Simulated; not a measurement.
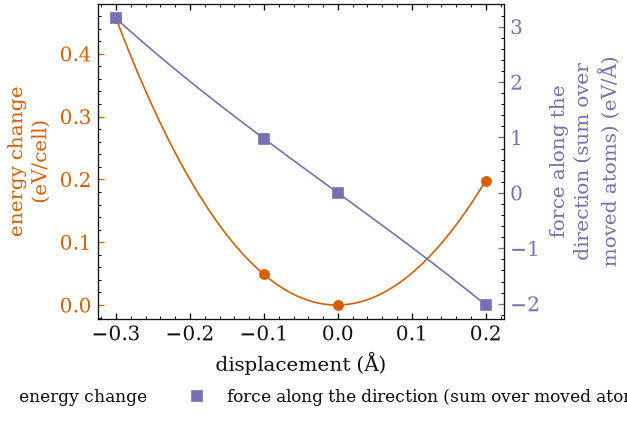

Plotted: energy change and force along the direction (sum over moved atoms) against displacement for Co₃W, space group Pm-3m (No. 221).

Starting cell:
```xyz
4
Lattice="3.5506 0.0000 0.0000 0.0000 3.5506 0.0000 0.0000 0.0000 3.5506" Properties=species:S:1:pos:R:3 pbc="T T T"
Co    1.7753    1.7753    0.0000
Co    1.7753    0.0000    1.7753
Co    0.0000    1.7753    1.7753
W     0.0000    0.0000    0.0000
```

Method: one atom of a crystal moved along a line, all else fixed, by plane-wave density functional theory with PAW datasets, free energies less that of the undisturbed cell; scalar-relativistic. Level: PBEsol, collinear spin.

wave cutoff 420 eV; k mesh 14×14×14; occupations Gaussian; smearing width 0.15 eV; k shift (0, 0, 0) (mesh steps); start relaxed; moved atom 1; direction (0, 0, 1) (Cartesian unit vector).

Is the given structure stable along this path?

Yes: the energy rises on both sides of the starting structure, which is therefore a minimum along this path.

Read off the course of the force along the direction (sum over moved atoms).

It falls from 3.15 eV/Å at displacement −0.3 Å to −2.02 eV/Å at 0.2 Å, and changes sign near 0.0 Å.

Keep in mind: state may not be the lowest.

Time and hardware: 4 of the runs behind this (PBEsol single point; inputs of 4 atoms) took 27 s to 1.7 min of wall time each, on one thread of Intel Xeon 6975P-C (Granite Rapids). Launch command: `dft run input.yaml --threads 1 --pin off --max-ram 2560MiB --backend cpu --events-out ev --progress --plain --runs-dir out`. The hosts were shared with other jobs. The program was a development build.
